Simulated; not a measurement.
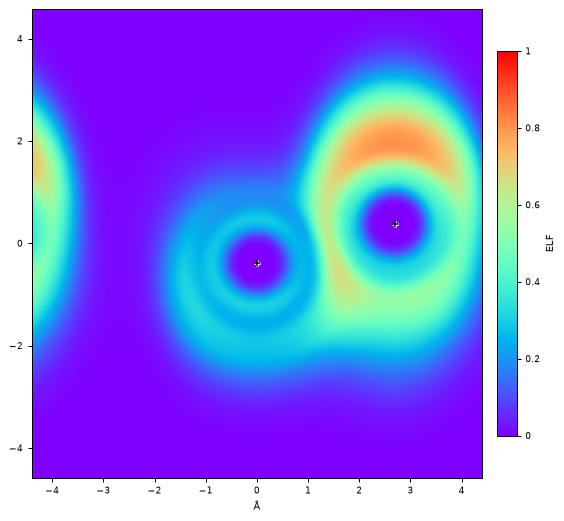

The electron localisation function on a plane through atoms (crosses mark nuclei in the plane).

Method: DFT PBE, scalar-relativistic, plane waves, PAW.

Candidates:
A. ZrS2, a = 6.38 Å, b = 3.69 Å, c = 13.61 Å, α = 90.00°, β = 96.73°, γ = 90.00°. Space group C2/m.
B. InSb (slab), a = 4.68 Å, b = 4.68 Å, c = 24.96 Å, α = 90.00°, β = 90.00°, γ = 120.00°. 

Q: Which candidate gave the map?

A: Candidate B: InSb on the (110) plane of the calculation cell, a cut from vacuum to vacuum, which holds In and Sb. In–Sb (2.81 Å): the ELF is about 0.60 at the midpoint.

Timing: of two timed runs behind this, the shorter took 5.6 s of wall time and the longer 7.4 s, on 2 to 4 threads of Arm Neoverse V1 or Intel Xeon Platinum 8124M (Skylake/Cascade Lake). Shared hosts; development build.
